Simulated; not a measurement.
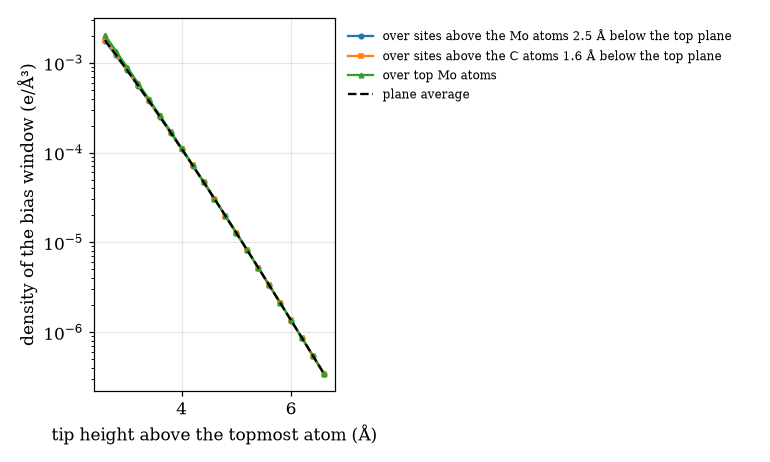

Approach curves over MoC(100) (P-6m2 bulk, the cell from a database of computed structures, not from a measurement, 10 atomic planes (those closer than 0.6 Å count as one), 12 Å, Mo-terminated) at a sample bias of −0.25 V.

Model: Tersoff–Hamann, s-wave tip, no tip–sample forces. Bias windows are sharp sums over the levels of the k mesh.

Computed with DFT PBE, scalar-relativistic, plane waves, PAW. Cutoff 420 eV, 18 × 17 k-points, Gaussian smearing 0.1 eV, dipole correction. The slab is a cut without reconstruction beyond its cell, at the source's lattice constants, with its lower half held fixed and the rest relaxed. No spin polarisation. The run couldn't confirm all of its levels under its output density. The run warns that the functional's potential is rough in the thin density of the vacuum, where the tip is; weak contrasts and barriers may feel it.

> How fast does the current decay, and what apparent barrier height does that imply?

Near 4 Å the plane average falls as exp(−2.10 z/Å), a factor of 8.2 per ångström, which gives an apparent barrier of 4.2 eV (0.952 eV Å² times the slope squared). The vacuum level lies 4.54 eV above zero bias. The curve is still bending at 4 Å, since the potential hasn't yet risen to the vacuum level: further out the slope reaches 2.28 per Å, an apparent barrier of 4.9 eV. That far value is above 4.54 eV.

Of two timed runs behind this (inputs of 10 atoms), the shorter needed 63 s of wall time and the longer 1.7 min, on one thread of Intel Xeon 6975P-C (Granite Rapids). Of these: PBE relaxation, 63 s. Launch command: `dft run input.yaml --threads 1 --pin off --max-ram 2211MiB --backend cpu --events-out ev --progress --plain --runs-dir out`. The hosts were shared, so the times are rough. The program was a development build.
